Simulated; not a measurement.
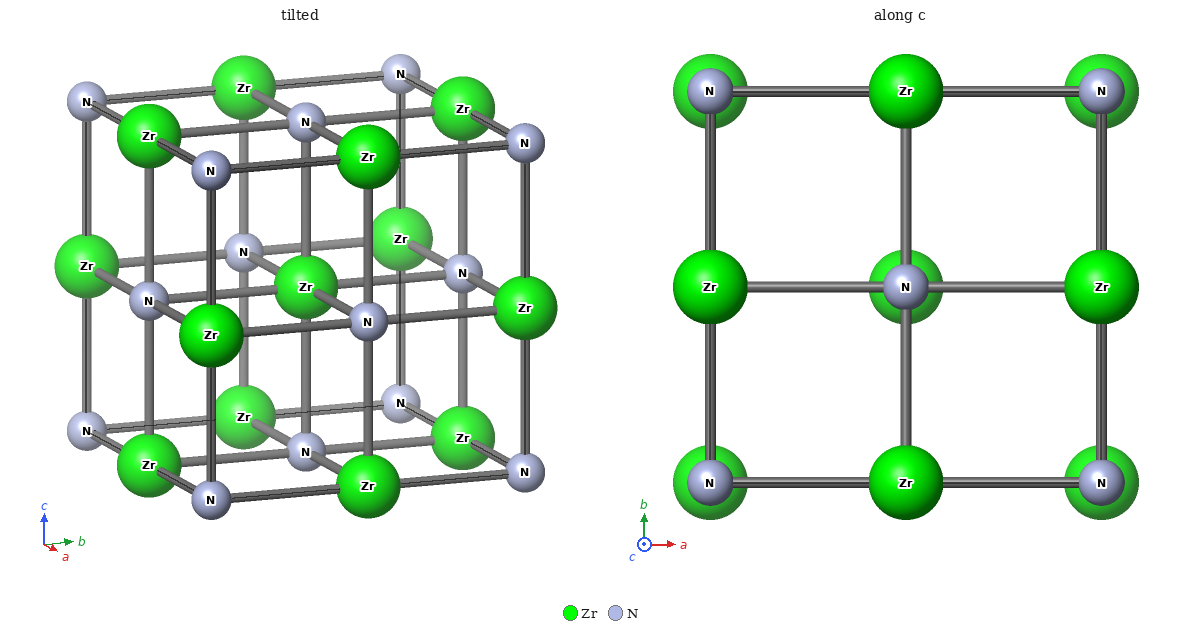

Structure drawing (ball-and-stick), viewed slightly off an axis and along the c axis. The conventional unit cell is outlined; an atom on or near a face, edge or corner is repeated at each equivalent position.

ZrN, rock salt (NaCl type), space group Fm-3m (No. 225), a = 4.595 Å, b = 4.595 Å, c = 4.595 Å, α = 90.00°, β = 90.00°, γ = 90.00°. Origin of the cell: a structure as deposited in the Crystallography Open Database. Earlier steps of the study may have refined or changed the cell and positions. The program was used for an electronic-structure calculation on it.

This one geometry was computed with an electronic-structure code (DFT, plane waves, PAW) at four levels of theory: PBE with spin-orbit coupling, PBE, r2SCAN and PBEsol.

Question: Which level gives the highest pressure at this volume, and what does that say about its equilibrium volume?

Answer: Highest: PBE with spin-orbit coupling (0.0 GPa) and PBE (0.0 GPa), which points to the largest equilibrium volume. Lowest, with the smallest volume: PBEsol (-7.1 GPa). Levels within 0.5 GPa of each other can't be told apart.

Question: How does the band gap change with the level of theory?

Answer: All levels give a metal.

Question: Collect the results in a table.

Answer:
| level | cutoff (eV) | k-mesh of the run's cell | gap (eV) | pressure (GPa) |
| --- | --- | --- | --- | --- |
| PBE with spin-orbit coupling | 420 | 16×16×16 | metal | 0.0 |
| PBE | 420 | 16×16×16 | metal | 0.0 |
| r2SCAN | 500 | 16×16×16 | metal | -1.5 |
| PBEsol | 420 | 16×16×16 | metal | -7.1 |

Gaps are taken on the k-mesh, the band path or extra points of each run.

Wall-clock times with 2 atoms in the input: PBE single point, 18 s; PBEsol single point, 24 s; PBE single point with spin-orbit coupling, 26 s; r2SCAN single point, 30 s. They ran on one thread of Arm Neoverse V1 or Intel Xeon Platinum 8259CL (Skylake/Cascade Lake). Launch command: `dft run input.yaml --threads 1 --pin off --max-ram 2560MiB --backend cpu --events-out ev --progress --plain --runs-dir out`. This isn't a like-for-like benchmark. The hosts were shared with other jobs. The program was a development build.
